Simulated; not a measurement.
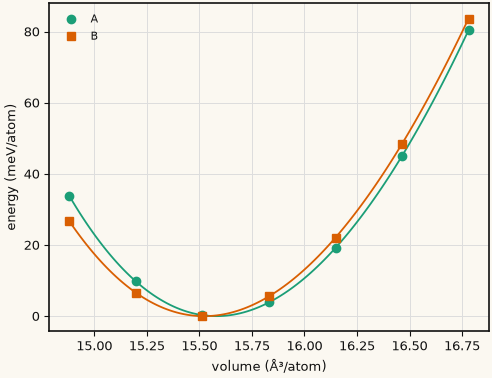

The figure compares two calculations of the energy against volume, each curve from its own zero. The first is for MoW, space group Cmmm (No. 65).

The cell holds 2 atoms.

How it was computed, with an electronic-structure code: plane-wave DFT, no spin polarisation; energies at scaled volumes of the given cell, shape and fractions fixed, counted from the fit's minimum, third-order Birch-Murnaghan fit. Level: PBE0.

k mesh 6×6×4; occupations Fermi–Dirac; smearing width 0.05 eV; potentials built-in PAW; wave cutoff 420 eV; density cutoff 1680 eV.

In the second, the level changes from PBE0 to PBEsol. The second calculation uses k mesh 10×10×6.

Which of A and B is the second calculation, and what did the change do?

Answer. B. The equilibrium volume falls from 15.58 to 15.52 Å³/atom (−0.4 %) and the bulk modulus falls from 318 to 301 GPa (−5.3 %).

For PBE0, limits of the calculation: coarse k mesh; the atomic fractions, and in a volume scan the shape, are frozen while scaling, which makes layered, chain and framework solids too stiff.

For PBEsol, limits of the calculation: the atomic fractions, and in a volume scan the shape, are frozen while scaling, which makes layered, chain and framework solids too stiff.

V0 and the bulk modulus come from third-order Birch–Murnaghan fits.

Wall times with 2 atoms in the input: PBEsol single point (7 runs), 2.6 to 4.9 s each on one thread; PBEsol equation of state, 23 s on one thread; PBE0 single point (7 runs), 38 to 70 s each on 2 threads; PBE0 equation of state, 5.4 min on 2 threads. They ran on Intel Xeon at 2.3 GHz or Intel Xeon at 2.7 GHz. Each time covers all that its run computed. The hosts were shared with other jobs. The program was a development build.
